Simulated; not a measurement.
# Calculations on AgCl

## 1. A change

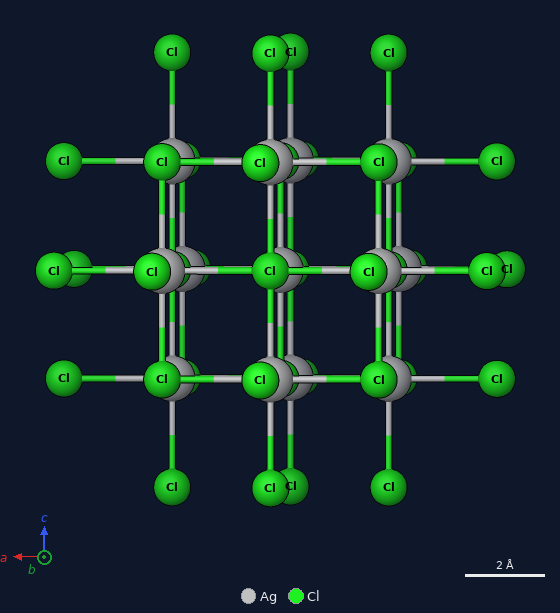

The starting point is a symmetric starting cell of AgCl. A ball-and-stick model of the conventional cell (4 times the calculation's cell), seen from a free direction. Lengths and directions refer to the drawn axes.

The calculation used DFT LDA, scalar-relativistic, plane waves, PAW. Settings: plane-wave cutoff 420 eV; k-point mesh 8 × 8 × 8; occupations gaussian; smearing width 0.02 eV; no spin polarisation.

Now this is done to it. All lengths are scaled by +0.4 % (volume +1.1 %), the atoms keeping their fractional coordinates. No relaxation follows. The starting cell wasn't computed here and needn't be at equilibrium, so the pressure needn't be due to the change alone.

### Predict the response.

The pressure is −6.0 GPa (not all of it need come from the change, since the unchanged cell can be under pressure at this level too). All forces vanish by symmetry. Some distances before and after: Ag–Cl 2.773 → 2.784 Å. The space group stays Fm-3m (No. 225).

## 2. A change

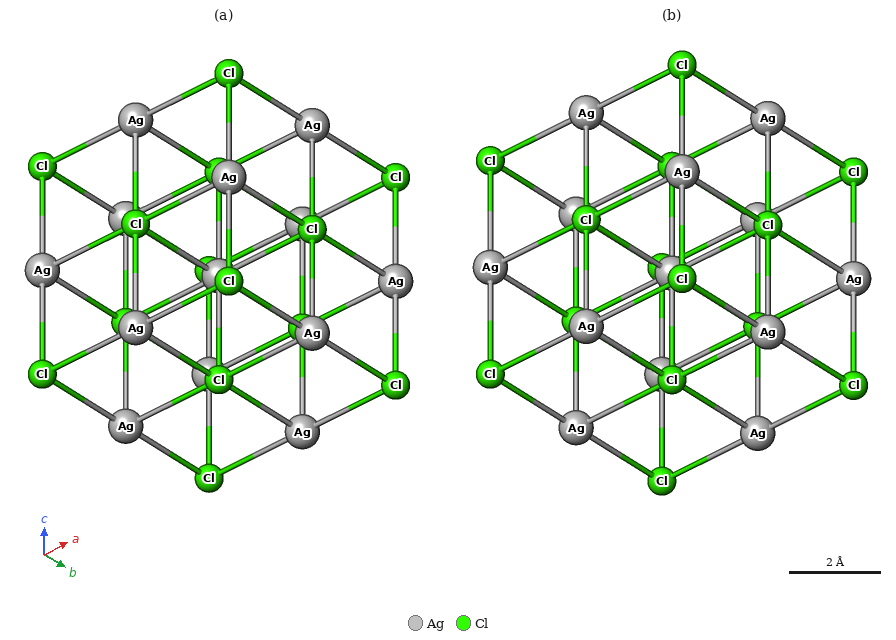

Left: a symmetric starting cell of AgCl. Right: the same structure after one change, at the same scale. A ball-and-stick model of the conventional cell (4 times the calculation's cell), seen from a free direction. Lengths and directions refer to the drawn axes.

Method: DFT LDA, scalar-relativistic, plane waves, PAW. Settings: plane-wave cutoff 420 eV; k-point mesh 8 × 8 × 8; occupations gaussian; smearing width 0.02 eV; no spin polarisation.

Q: What distinguishes the right structure from the left one?

A: All lengths are scaled by +2.8 % (volume +8.7 %), the atoms keeping their fractional coordinates. No relaxation follows. The starting cell wasn't computed here and needn't be at equilibrium, so the pressure needn't be due to the change alone.

Q: How do the computed properties respond?

A: The pressure is −8.0 GPa (not all of it need come from the change, since the unchanged cell can be under pressure at this level too). All forces vanish by symmetry. Among the bonded contacts that change: Ag–Cl 2.773 → 2.852 Å. The space group stays Fm-3m (No. 225).

## 3. Distortion

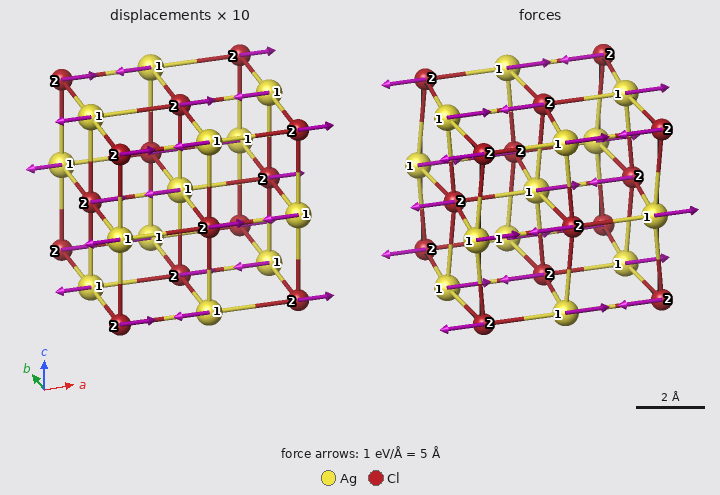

Left: a symmetric starting cell of AgCl, with purple arrows for the displacements applied to it. Right: the displaced structure with the computed forces. A ball-and-stick model of the conventional cell (4 times the calculation's cell), seen from a free direction. Lengths and directions refer to the drawn axes.

All numbers below come from an electronic-structure code, DFT PBEsol, scalar-relativistic, plane waves, PAW. Settings: plane-wave cutoff 420 eV; k-point mesh 8 × 8 × 8; occupations gaussian; smearing width 0.02 eV; no spin polarisation.

How do the forces relate to the distortion?

Answer. Atoms are displaced by 0.11 Å: Ag1 0.11 Å along −a, Cl2 0.11 Å along +a. No relaxation follows. The starting cell wasn't computed here and needn't be at equilibrium, so the pressure needn't be due to the change alone. The pressure is −1.8 GPa (not all of it need come from the change, since the unchanged cell can be under pressure at this level too). The principal stresses (compression positive) are −0.2 GPa along a and −2.6 GPa across it. The largest forces, 0.28 eV/Å, act on Ag1 and Cl2; on Ag1 it points along +a. The forces point straight back along the displacements (cosine −1.00). Some distances before and after: Ag–Cl 2.773 → 2.548 to 2.998 Å. The space group (tolerance 0.01 Å) goes from Fm-3m (No. 225) to I4mm (No. 107).

Wall time of the runs with 2 atoms in the input: LDA single point (2 runs), 2.3 to 2.9 s each; PBEsol single point, 6.1 s. They ran on one thread (processor not recorded). Launch command: `dft run input.yaml --threads 1 --pin off --max-ram 1331MiB --backend cpu --events-out ev --progress --plain --runs-dir out`. This isn't a like-for-like benchmark. The program was a development build.
